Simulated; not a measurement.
## Geometry relaxation of GaN (part 2 of 2)

Continued. System: GaN (P6₃mc, 4 atoms in the cell). Method: DFT PBE+D3(BJ), scalar-relativistic, plane waves, PAW, no spin polarisation; cutoff 420 eV, 12×12×6 k-mesh, Gaussian smearing of 0.02 eV. The structure derives from an entry of the Crystallography Open Database.

Geometry of the input (Å; fractional positions):
```
3.1800  0.0000  0.0000
-1.5900  2.7540  0.0000
0.0000  0.0000  5.1660
Ga 0.3333  0.6667  0.0000
Ga 0.6667  0.3333  0.5000
N  0.3333  0.6667  0.3750
N  0.6667  0.3333  0.8750
```

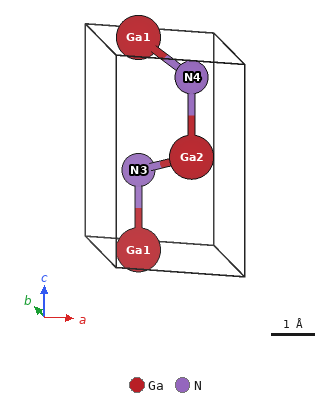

**Figure 1.** The geometry at step 3 of the log (ball-and-stick view of the cell of the calculation, seen slightly off an axis; atoms are numbered from 1 in the order of the input).

What the program printed, continued:
```
SCF iter   1: F=—  HF=-8336.834382 eV  |F-HF|=—  |Δ(HF+E_count)|=         —  Δρ=1.11e-4  dr2=6.05e-6  ethr=1.66e-8  ⟨swp⟩=2.4  Hψ=8120  notcnv=0
preconditioner: auto → Resta (q_TF=auto, 2.618 Å⁻¹)  ε∞=4.9  [insulator: Δε(μ)=1.843 eV  Ē_g=16.521 eV  σ=0.020 eV  W_gap=1.00  n_scr=22 (ndim 8)  ℏωp=32.8 eV  f_vac=0.010  D(μ)=0.00/eV (n_scr^D=0)  ε∞_Penn≈4.9]
SCF iter   2: F=—  HF=-8336.834383 eV  |F-HF|=—  |Δ(HF+E_count)|=   1.01e-6  Δρ=2.75e-5  dr2=3.05e-7  ethr=1.66e-8  ⟨swp⟩=2.0  Hψ=2128  notcnv=0
SCF iter   3: F=—  HF=-8336.834383 eV  |F-HF|=—  |Δ(HF+E_count)|=   5.35e-9  Δρ=1.50e-5  dr2=8.79e-8  ethr=7.51e-11  ⟨swp⟩=4.0  Hψ=6047  notcnv=0
SCF iter   4: F=-8336.834383 eV  HF=-8336.834383 eV  |F-HF|=6.74e-9  |Δ(HF+E_count)|=   2.83e-8  Δρ=3.55e-6  dr2=5.47e-9  ethr=7.51e-11  ⟨swp⟩=4.2  Hψ=6239  notcnv=0
SCF 6 converged in 4 iterations: F = -8336.834383 eV  dr2 = 5.47e-9
relax step   6: F+E_penalty+E_count = -8336.83438340 eV  Δ(F+E_penalty+E_count) = +7.144e-5 eV  max|allowed force component| = 6.563e-6 eV/Å  Δτ_max = 0.0001 Å  P = +0.002 GPa  Ω = 46.091 Å³  energy of the carried Pulay correction = -8.043e-5 eV  (4 SCF iters, dr2 threshold 2.70e-8 eV, accepted)
iter 1 solved again at ethr=2.17e-8 eV; its pass at ethr=3.10e-3 eV (dr2=7.81e-6 eV) is discarded
SCF iter   1: F=—  HF=-8336.834469 eV  |F-HF|=—  |Δ(HF+E_count)|=         —  Δρ=4.77e-6  dr2=5.72e-9  ethr=2.17e-8  ⟨swp⟩=3.1  Hψ=11927  notcnv=0
SCF iter   2: F=—  HF=-8336.834475 eV  |F-HF|=—  |Δ(HF+E_count)|=   6.42e-6  Δρ=3.04e-6  dr2=2.45e-9  ethr=1.59e-11  ⟨swp⟩=2.0  Hψ=3058  notcnv=0
SCF iter   3: F=—  HF=-8336.834475 eV  |F-HF|=—  |Δ(HF+E_count)|=   1.18e-9  Δρ=1.72e-6  dr2=9.46e-10  ethr=6.79e-12  ⟨swp⟩=3.0  Hψ=3460  notcnv=0
SCF iter   4: F=—  HF=-8336.834475 eV  |F-HF|=—  |Δ(HF+E_count)|=  9.93e-10  Δρ=8.07e-7  dr2=2.05e-10  ethr=2.63e-12  ⟨swp⟩=2.1  Hψ=2055  notcnv=0
SCF iter   5: F=-8336.834475 eV  HF=-8336.834475 eV  |F-HF|=1.46e-11  |Δ(HF+E_count)|=  2.84e-10  Δρ=1.87e-7  dr2=1.43e-11  ethr=1.00e-12  ⟨swp⟩=2.9  Hψ=6646  notcnv=0
SCF 7 converged in 5 iterations: F = -8336.834475 eV  dr2 = 1.43e-11
relax step   7: F+E_penalty+E_count = -8336.83447516 eV  Δ(F+E_penalty+E_count) = -9.176e-5 eV  max|allowed force component| = 2.997e-5 eV/Å  Δτ_max = 0.0000 Å  P = +0.003 GPa  Ω = 46.091 Å³  stress off target by 4.52e-3 GPa  SCF on the basis re-selected at this cell (its energy is not comparable with the rows above)  (5 SCF iters)
```

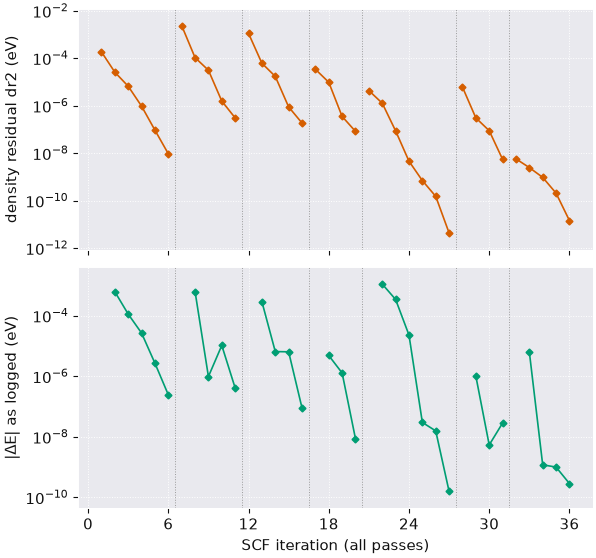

**Figure 2.** Convergence of the self-consistent field: density residual dr2 and size of the energy change against the SCF iteration. The dotted lines part the SCF passes of the relaxation: geometry steps, rejected trials and re-solves on a re-selected basis. The 7 passes take 4 to 7 iterations each, 36 in all.

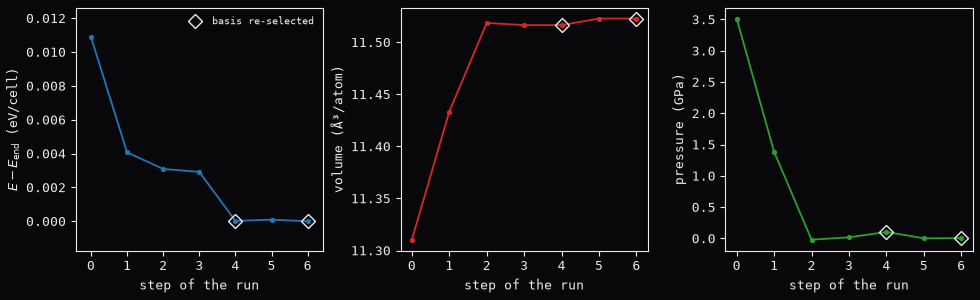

**Figure 3.** Progress of the relaxation, step by step (the first geometry is step 0 here and step 1 in the log).

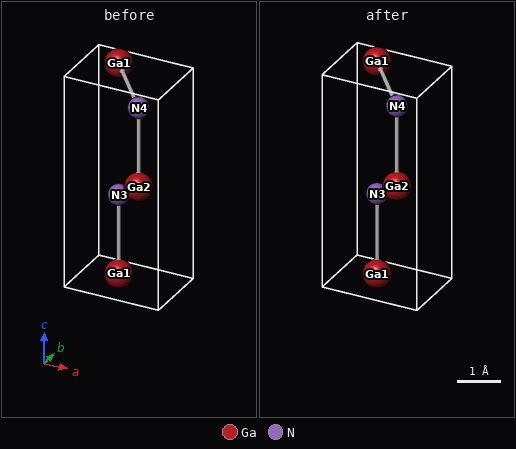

**Figure 4.** Before (left) and after (right) the relaxation, at one scale (ball-and-stick view of the cell of the calculation, seen slightly off an axis). The energy falls by 10.8 meV per cell of the calculation in 4 geometry steps. Largest force component: 0.14 eV/Å at the start, under 0.0001 eV/Å at the end. Pressure: 3.51 GPa at the start and 0.00 GPa at the end. The largest moves relative to the cell, 0.004 Å, are those of Ga1, Ga2, N3 and N4. Largest moves by element: N 0.004 Å, Ga 0.004 Å. Cell: a = b 3.180 → 3.197 Å (+0.5 %), c 5.166 → 5.209 Å (+0.8 %). Volume +1.9 %. Distances before and after: Ga1–N3 1.937 → 1.962 Å, Ga1–N4 1.946 → 1.954 Å. The space group stays P6_3mc (No. 186). The energy change given includes the shifts at the re-selections in mid-walk, which come without any move. A last SCF at the same geometry on a re-selected plane-wave basis shifts the energy by −0.1 meV per cell of the calculation. (Atoms are counted from 1 in the order of the input.)

```
basis re-selected at this cell: Δ(F+E_penalty+E_count) = -9.176e-5 eV, ΔP = +0.001 GPa vs the last step (what re-selecting the basis moved, of the pressure what is left beyond the Pulay correction that the steps carried, after the strain that the cell walked since its last selection, with what the two solves' SCF thresholds leave and, on support functions, any second-order correction that the steps lacked; it is no measure of the basis error at this ecutwfc). This SCF's stress stands 4.52e-3 GPa from its target on what of the cell is left free (relax.cell.stress_tol is 5.00e-2 GPa) and its largest allowed force component is 3.00e-5 eV/Å (relax.f_tol is 5.00e-3 eV/Å): within both
SCF converged after 5 iterations
Free energy (F): -8336.834475 eV
Harris-Foulkes:  -8336.834475 eV  (|F-HF|=1.46e-11)
Internal energy: -8336.834475 eV  (E = F + TS)
E sigma→0 (E₀):  -8336.834475 eV
Fermi energy:    10.485304 eV
--- Per-component energies (eV) ---
  E_band       = -14.388995
  E_kinetic    = 493.839391
  E_local      = -3918.077381  (includes V_loc(G=0)·N_el)
  E_nonlocal   = 948.787115
  E_hartree    = 1802.077869
  E_xc         = -257.409736
  E_vxc        = -268.034753  (∫ρ·V_xc dr)
  E_paw        = -4240.859358  (= ΣΔE_a)
  E_vpaw       = -875.059292  (= ΣTr[D̂ρ^β])
  E_aug_tail   = 0.000103  (compensation charges beyond the density's cutoff)
  E_ewald      = -3164.184972
  E_disp       = -1.007508  (pairwise vdW)
  E_smearing   = -0.000000  (= −TS)
  E_closure    = 0.000000  (closes the sum)
  Σ components = -8336.834475   (vs F -8336.834475, Δ=0.00e0)
--- Forces (eV/Å), atoms counted from 1 ---
  atom   1  Ga     0.00000000     0.00000000     0.00002952
  atom   2  Ga    -0.00000000    -0.00000000     0.00002952
  atom   3  N      0.00000000     0.00000000    -0.00003042
  atom   4  N      0.00000000    -0.00000000    -0.00003042
  max |Σ_I F_I| component: 1.79e-6 eV/Å
--- Stress (GPa, compression-positive) ---
        0.002613       0.000000       0.000000
        0.000000       0.002613      -0.000000
        0.000000      -0.000000       0.004521
  P = ⅓ Tr σ = 0.0032 GPa (0.032 kbar)
--- Band table (eV; the first three rows and the last of 76) ---
  k-point 0: bands = ["-6.3394", "-5.4707", "-3.9160", "-3.9012", "-3.9012", "-3.8422", "-3.8422", "-3.6572", "-3.6572", "-3.5625", "-3.5625", "-2.3127", "2.5701", "8.5433", "8.5433", "9.5223", "9.5635", "9.5635", "11.4069", "13.7634", "18.6977", "19.4165"]
  k-point 1: bands = ["-6.2609", "-5.4990", "-3.8998", "-3.8998", "-3.8923", "-3.8485", "-3.8485", "-3.6485", "-3.6485", "-3.5667", "-3.5667", "-2.5848", "3.0619", "8.6082", "8.6082", "8.7061", "9.4919", "9.4919", "12.0984", "13.8174", "18.5058", "19.4493"]
  k-point 2: bands = ["-6.0529", "-5.6005", "-3.8938", "-3.8938", "-3.8639", "-3.8639", "-3.7959", "-3.6267", "-3.6267", "-3.5797", "-3.5797", "-3.1181", "4.2484", "7.2764", "8.7890", "8.7890", "9.2989", "9.2989", "13.0954", "13.9033", "18.1099", "18.5454"]
  k-point 75: bands = ["-5.3084", "-5.3084", "-3.7847", "-3.7847", "-3.7698", "-3.7698", "-3.6369", "-3.6369", "-3.6135", "-3.6135", "-1.8706", "-1.8706", "3.4478", "3.4478", "5.4232", "5.4232", "8.1037", "8.1037", "15.9156", "15.9156", "16.8615", "16.8615"]
--- Relaxed structure (5 steps of the walk, 5 accepted, 2 SCFs on fresh bases) ---
  F+E_penalty+E_count = -8336.83447516 eV   max|allowed force component| = 2.997e-5 eV/Å   (the final SCF, on the basis selected at the relaxed cell)
  cell:  # Å, volume = 46.0910 Å³
    - [3.196563020550696, 2.9017861668888277e-11, -2.3741298325631746e-18]
    - [-1.5982815103004784, 2.7683047805803125, 9.572021199801993e-19]
    - [-3.856841517122226e-18, -4.311867254803357e-19, 5.208571030010253]
  atoms:
    - { symbol: Ga, position: [0.33333333333333337, 0.6666666666666667, -0.000811033234138338] }
    - { symbol: Ga, position: [0.6666666666666666, 0.33333333333333337, 0.4991889667658617] }
    - { symbol: N, position: [0.33333333333333337, 0.6666666666666667, 0.37581103323413834] }
    - { symbol: N, position: [0.6666666666666666, 0.33333333333333337, 0.8758110332341384] }
```

Trajectory as extended XYZ (Å, eV, eV/Å), 7 frames, from step=1 to step=7:
```
4
Lattice="3.1800 0.0000 0.0000 -1.5900 2.7540 0.0000 0.0000 0.0000 5.1660" Properties=species:S:1:pos:R:3:forces:R:3 step=1 energy=-8336.82359 pressure_GPa=3.51
Ga    0.0000    1.8360    0.0000    0.0000   0.0000  -0.1362
Ga    1.5900    0.9180    2.5830    0.0000   0.0000  -0.1362
N     0.0000    1.8360    1.9372    0.0000   0.0000   0.1362
N     1.5900    0.9180    4.5202    0.0000   0.0000   0.1362
4
Lattice="3.1886 0.0000 0.0000 -1.5943 2.7614 0.0000 0.0000 0.0000 5.1941" Properties=species:S:1:pos:R:3:forces:R:3 step=2 energy=-8336.83041 pressure_GPa=1.38
Ga    0.0000    1.8409   -0.0003    0.0000   0.0000  -0.0966
Ga    1.5943    0.9205    2.5968    0.0000   0.0000  -0.0966
N     0.0000    1.8409    1.9480    0.0000   0.0000   0.0966
N     1.5943    0.9205    4.5451    0.0000   0.0000   0.0966
4
Lattice="3.1963 0.0000 0.0000 -1.5982 2.7681 0.0000 0.0000 0.0000 5.2074" Properties=species:S:1:pos:R:3:forces:R:3 step=3 energy=-8336.83138 pressure_GPa=-0.02
Ga    0.0000    1.8454   -0.0025    0.0000   0.0000  -0.0419
Ga    1.5982    0.9227    2.6013    0.0000   0.0000  -0.0419
N     0.0000    1.8454    1.9553    0.0000   0.0000   0.0420
N     1.5982    0.9227    4.5590    0.0000   0.0000   0.0420
4
Lattice="3.1960 0.0000 0.0000 -1.5980 2.7679 0.0000 0.0000 0.0000 5.2074" Properties=species:S:1:pos:R:3:forces:R:3 step=4 energy=-8336.83156 pressure_GPa=0.02
Ga    0.0000    1.8452   -0.0044    0.0000   0.0000   0.0031
Ga    1.5980    0.9226    2.5993    0.0000   0.0000   0.0031
N     0.0000    1.8452    1.9571    0.0000   0.0000  -0.0029
N     1.5980    0.9226    4.5608    0.0000   0.0000  -0.0029
4
Lattice="3.1960 0.0000 0.0000 -1.5980 2.7679 0.0000 0.0000 0.0000 5.2074" Properties=species:S:1:pos:R:3:forces:R:3 step=5 energy=-8336.83446 pressure_GPa=0.10
Ga    0.0000    1.8452   -0.0044    0.0000   0.0000   0.0027
Ga    1.5980    0.9226    2.5993    0.0000   0.0000   0.0027
N     0.0000    1.8452    1.9571    0.0000   0.0000  -0.0027
N     1.5980    0.9226    4.5608    0.0000   0.0000  -0.0027
4
Lattice="3.1966 0.0000 0.0000 -1.5983 2.7683 0.0000 0.0000 0.0000 5.2086" Properties=species:S:1:pos:R:3:forces:R:3 step=6 energy=-8336.83438 pressure_GPa=0.00
Ga    0.0000    1.8455   -0.0042    0.0000   0.0000   0.0000
Ga    1.5983    0.9228    2.6001    0.0000   0.0000   0.0000
N     0.0000    1.8455    1.9574    0.0000   0.0000   0.0000
N     1.5983    0.9228    4.5617    0.0000   0.0000   0.0000
4
Lattice="3.1966 0.0000 0.0000 -1.5983 2.7683 0.0000 0.0000 0.0000 5.2086" Properties=species:S:1:pos:R:3:forces:R:3 step=7 energy=-8336.83447 pressure_GPa=0.00
Ga    0.0000    1.8455   -0.0042    0.0000   0.0000   0.0000
Ga    1.5983    0.9228    2.6001    0.0000   0.0000   0.0000
N     0.0000    1.8455    1.9574    0.0000   0.0000   0.0000
N     1.5983    0.9228    4.5617    0.0000   0.0000   0.0000
```

A run of the PBE+D3(BJ) cell relaxation behind this (4 atoms in its input) needed 4.7 s (wall time) on 8 threads of Intel Xeon 6975P-C (Granite Rapids), with a peak memory of 0.56 GiB. Launch command: `dft run input.yaml --threads 8 --pin off --max-ram 20480MiB --backend cpu --events-out ev --progress --plain --runs-dir out`. The host was shared, so the time is rough. The program was a development build.
